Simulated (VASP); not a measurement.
**Energy of Sb along an even scaling of the cell**

System: Sb (2 atoms in the cell).
Method: Kohn-Sham DFT of a periodic cell, PBEsol, VASP PAW PBE potentials, recommended, no spin polarisation (VASP 6.6.1).

The 7 runs differ only in the geometry, by an even scaling of the cell at fixed fractional positions. The structure derives from a Materials Project entry.

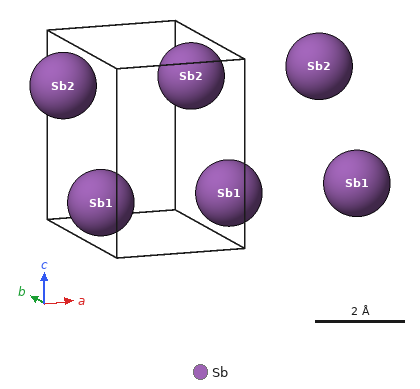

Figure 1. The structure of run 4 (spheres-only view of the cell of the calculation, repeated 2 × 1 × 1, seen slightly off an axis; atoms are numbered from 1 in the order of the input). An atom can appear more than once, as a periodic image.

## INCAR of run 4
```
SYSTEM = Sb
ALGO     = Normal         ! electronic algorithm
EDIFF    = 1E-7           ! SCF threshold, eV
ENCUT    = 520            ! plane-wave cutoff, eV
GGA      = PS             ! functional
ISIF     = 2              ! what is computed and relaxed
ISMEAR   = -1             ! smearing method
LASPH    = .True.         ! aspherical terms in the spheres
LCHARG   = .True.         ! write CHGCAR
LELF     = .True.         ! ELF
LREAL    = .False.        ! projectors in reciprocal space
LVHAR    = .True.       
LWAVE    = .False.        ! write WAVECAR
NBANDS   = 12             ! bands
NELM     = 60             ! most SCF steps
PREC     = Accurate       ! precision mode
SIGMA    = 0.05           ! smearing width, eV
```

## KPOINTS of run 4
```
k-points
0
Gamma
  9 6 6
  0 0 0
```

## POSCAR of run 4
```
Sb
1.0
    3.1224020000      0.0000000000      0.0000000000
    0.0000000000      4.3475180000      0.0000000000
   -0.0389150000      0.0000000000      4.4058520000
Sb
2
Direct
    0.0113890000      0.2500000000      0.2411660000
    0.9886110000      0.7500000000      0.7588340000
```

Command:
```bash
cat potpaw_PBE.64/Sb/POTCAR > POTCAR
mpirun -np 1 vasp_std > vasp.out
```

Lattice vectors (Å) and fractional positions of run 4:
```
   3.122402    0.000000    0.000000
   0.000000    4.347518    0.000000
  -0.038915    0.000000    4.405852
Sb  0.011389  0.250000  0.241166
Sb  0.988611  0.750000  0.758834
```

Run 3 has the same physical settings and fractional positions; its lattice vectors (Å) are:
```
   3.101446    0.000000    0.000000
   0.000000    4.318339    0.000000
  -0.038654    0.000000    4.376282
```

## Results, with one run withheld

```csv
run,volume per atom (Å³),"free energy per atom, from the lowest run given (meV)",pressure (GPa)
1,28.110,3.18,1.56
2,28.708,0.00,0.17
3,29.306,?,?
4,29.904,7.67,−2.14
5,30.502,17.48,−3.10
6,31.100,30.69,−3.96
7,31.698,46.94,−4.73
```

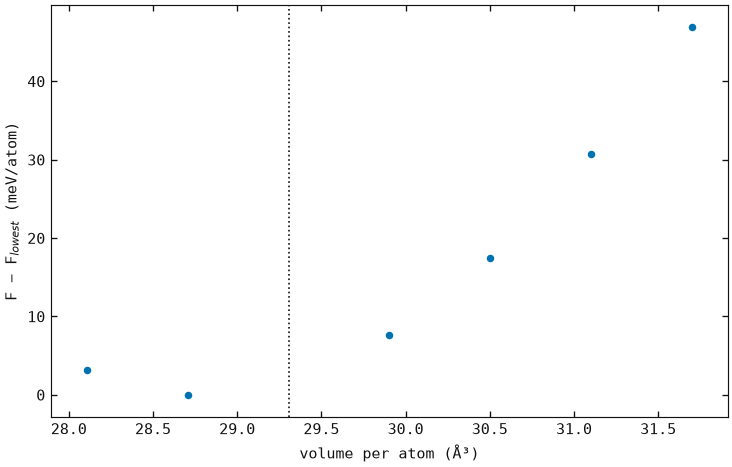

Figure 2. Free energy per atom of the runs given; the dotted line marks run 3.

Estimate the energy of run 3 from the others.

A cubic polynomial in V^(−2/3) (the Birch–Murnaghan form), fitted to the 6 runs given, misses them by at most 0.01 meV per atom. With x = V^(−2/3) − 0.10367 Å⁻², it reads F = 8.4077 − 6032 x + 1.0669e+06 x² + 3.5434e+06 x³ (meV per atom). At run 3 it gives 1.68 meV per atom, and the run itself gives 1.68. The slope of the fit gives a pressure −dF/dV of −1.05 GPa there, and the run prints −1.05 GPa. The fit has its minimum at 28.789 Å³ per atom, where V d²F/dV² gives 61.5 GPa. Cell shape and fractional positions are held, so this is the stiffness under even scaling; the relaxed bulk modulus wasn't computed.

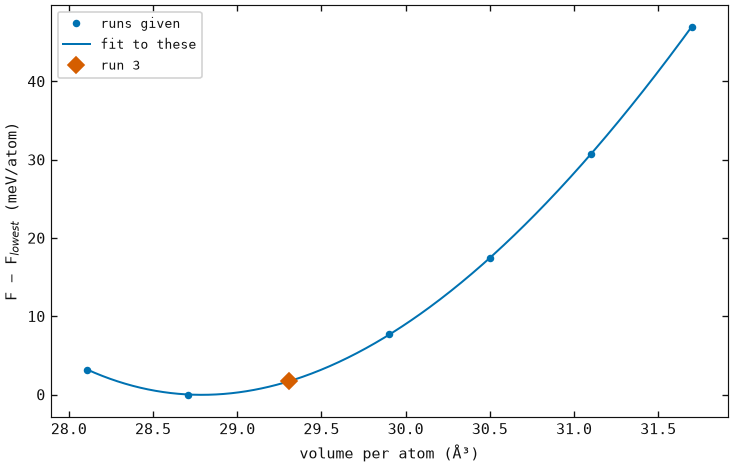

Figure 3. The fit and the withheld run.

## OSZICAR and lines of OUTCAR (run 3)
```
N       E                     dE             d eps       ncg     rms          rms(c)
DAV:   1     0.304473929222E+02    0.30447E+02   -0.34308E+03  2688   0.652E+02
DAV:   2    -0.734183170769E+01   -0.37789E+02   -0.36369E+02  3596   0.102E+02
DAV:   3    -0.903918718437E+01   -0.16974E+01   -0.16692E+01  3232   0.240E+01
DAV:   4    -0.905371256064E+01   -0.14525E-01   -0.14516E-01  3132   0.268E+00
DAV:   5    -0.905387936269E+01   -0.16680E-03   -0.16680E-03  3152   0.316E-01    0.272E+00
DAV:   6    -0.905119650225E+01    0.26829E-02   -0.65893E-04  3132   0.170E-01    0.161E+00
DAV:   7    -0.904925945548E+01    0.19370E-02   -0.15552E-03  2912   0.250E-01    0.630E-02
DAV:   8    -0.904928154602E+01   -0.22091E-04   -0.59812E-05  3252   0.493E-02    0.944E-03
DAV:   9    -0.904928307074E+01   -0.15247E-05   -0.28302E-06  3052   0.106E-02    0.245E-03
DAV:  10    -0.904928292141E+01    0.14933E-06   -0.29946E-07  3216   0.294E-03    0.798E-04
DAV:  11    -0.904928292290E+01   -0.14870E-08   -0.40695E-08  1728   0.119E-03
   1 F= -.90492829E+01 E0= -.90429972E+01  d E =-.125715E-01
[... from OUTCAR:]
  free energy    TOTEN  =        -9.04928292 eV
  energy without entropy =       -9.03671146  energy(sigma->0) =       -9.04299719
 E-fermi :   7.3468     XC(G=0):  -9.8288     alpha+bet :-12.2156
  free  energy   TOTEN  =        -9.0492829229 eV
  energy  without entropy=       -9.0367114573  energy(sigma->0) =       -9.04299719
```

Wall-clock times with 2 atoms in the input: PBEsol single point, 18 s; PBEsol equation of state (6 runs), 16 to 25 s each. They ran on one MPI rank of Intel Xeon 6975P-C (Granite Rapids). Each time covers all that its run computed. The hosts were shared with other jobs.
